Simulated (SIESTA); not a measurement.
## Energy of CdTe along an even scaling of the cell

System: CdTe (F-43m, 2 atoms in the cell).
Method: Kohn-Sham DFT of a periodic cell, LDA, PseudoDojo 0.4 standard, converted to PSML, no spin polarisation (SIESTA 5.4.2).

The 7 runs differ only in the geometry, by an even scaling of the cell at fixed fractional positions. The structure derives from an entry of the Crystallography Open Database.

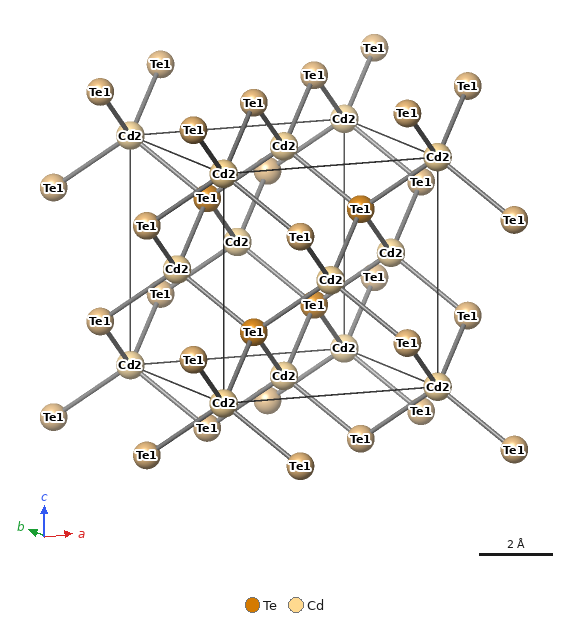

Figure 1. The structure of run 4 (ball-and-stick view of the cell 4 times as large as that of the calculation, set on its symmetry axes, seen slightly off an axis; neighbours outside the cell are drawn fainter; atoms are numbered from 1 in the order of the input).

## Input of run 4
```
SystemName                      CdTe
SystemLabel                     CdTe
NumberOfSpecies                 2
NumberOfAtoms                   2
%block ChemicalSpeciesLabel
  1  52 Te
  2  48 Cd
%endblock ChemicalSpeciesLabel

LatticeConstant                 1.0 Ang
%block LatticeVectors
     0.0000000000     3.2050000000     3.2050000000
     3.2050000000     0.0000000000     3.2050000000
     3.2050000000     3.2050000000     0.0000000000
%endblock LatticeVectors
AtomicCoordinatesFormat         Fractional
%block AtomicCoordinatesAndAtomicSpecies
     0.7500000000     0.7500000000     0.7500000000  1  Te
     0.0000000000     0.0000000000     0.0000000000  2  Cd
%endblock AtomicCoordinatesAndAtomicSpecies

%block kgrid.MonkhorstPack
    7   0   0  0.0
    0   7   0  0.0
    0   0   7  0.0
%endblock kgrid.MonkhorstPack
XC.Functional                   LDA
XC.Authors                      PW92
PAO.BasisSize                   DZP
PAO.EnergyShift                 0.003 Ry
Mesh.Cutoff                     800 Ry
OccupationFunction              FD
ElectronicTemperature           0.05 eV
MaxSCFIterations                120
SCF.MustConverge                false
SCF.Mixer.Method                Pulay
SCF.Mixer.Weight                0.25
SCF.Mixer.History               8
SCF.DM.Tolerance                5.0e-05
SCF.H.Tolerance                 1.0e-03 eV
WriteForces                     true
Charge.Mulliken                 end
%block PAO.Basis
  Te 4
  n=5 0 2
    5.613 0.000
  n=5 1 2
    7.253 0.000
  n=4 2 2
    3.260 0.000
  n=5 2 1
    7.253
  Cd 5
  n=4 0 2
    2.630 0.000
  n=5 0 2
    7.445 0.000
  n=4 1 2
    2.973 0.000
  n=5 1 1
    7.445
  n=4 2 2
    4.594 0.000
%endblock PAO.Basis
```

Command:
```bash
siesta < CdTe.fdf > CdTe.out 2>&1
```

Run 3 differs from it as follows:
```diff
-     0.0000000000     3.2050000000     3.2050000000
-     3.2050000000     0.0000000000     3.2050000000
-     3.2050000000     3.2050000000     0.0000000000
+     0.0000000000     3.1834892848     3.1834892848
+     3.1834892848     0.0000000000     3.1834892848
+     3.1834892848     3.1834892848     0.0000000000
```

## Results, with one run withheld

```csv
run,volume per atom (Å³),"free energy per atom, from the lowest run given (meV)",pressure (GPa),gap on the mesh (eV)
1,30.947,17.67,3.33,1.16
2,31.605,6.80,1.99,1.07
3,32.263,?,?,?
4,32.922,0.00,−0.24,0.90
5,33.580,2.89,−1.14,0.82
6,34.239,9.33,−1.98,0.74
7,34.897,18.97,−2.69,0.67
```

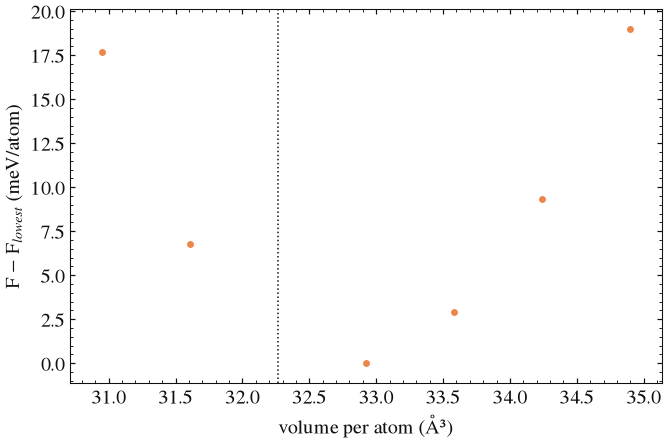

Figure 2. Free energy per atom of the runs given; the dotted line marks run 3.

Fit the runs given and predict run 3.

A cubic polynomial in V^(−2/3) (the Birch–Murnaghan form), fitted to the 6 runs given, misses them by at most 0.02 meV per atom. With x = V^(−2/3) − 0.09723 Å⁻², it reads F = 0.093753 − 1037.6 x + 1.2023e+06 x² + 7.0834e+06 x³ (meV per atom). At run 3 it gives 1.12 meV per atom, and the run itself gives 1.09. The slope of the fit gives a pressure −dF/dV of 0.81 GPa there, and the run prints 0.80 GPa. The fit has its minimum at 32.766 Å³ per atom, where V d²F/dV² gives 50.2 GPa: the bulk modulus at this level, since symmetry fixes the shape and the positions. The gap on the mesh goes, without turning, from 1.16 eV in run 1 to 0.67 eV in run 7; run 3 has 0.98 eV. These are gaps of this functional on this mesh, which can miss the band edges; they aren't the measured gap.

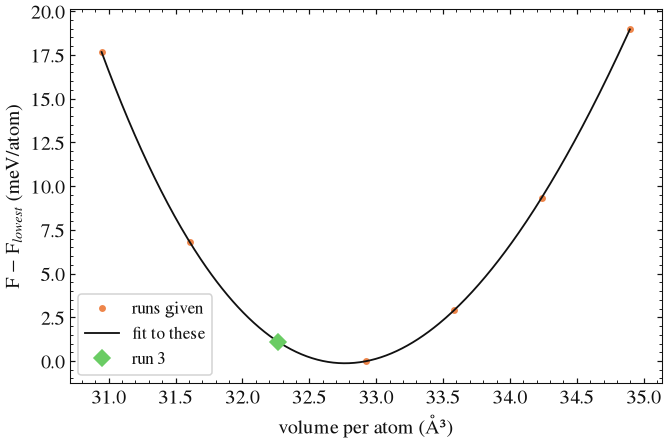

Figure 3. The fit and the withheld run.

## Some lines of the output (run 3)
```
[...]
outcell: Cell volume (Ang**3)        :     64.5268
stepf: Fermi-Dirac step function
siesta: Etot    =     -7615.314546
siesta: FreeEng =     -7615.314546
        iscf     Eharris(eV)        E_KS(eV)     FreeEng(eV)     dDmax    Ef(eV) dHmax(eV)
siesta: E_KS(eV) =            -7616.7451
siesta: E_KS - E_eggbox =     -7616.7451
siesta: Etot    =     -7616.745145
siesta: FreeEng =     -7616.745145
siesta:         Fermi =      -4.017197
siesta: Cell volume =         64.526807 Ang**3
    Orbital volume contribution        =           1.766433 eV
```

Notes: Points of doubt noted for this run: mulliken charges of long orbitals. With a small basis of atomic orbitals these values can differ much from converged plane-wave results.

Cost: 7 timed runs behind this (LDA single point; inputs of 2 atoms) took 23 to 28 s of wall time each (median 25 s), on one thread of Arm Neoverse V1. The hosts were shared with other jobs, which can slow a run.
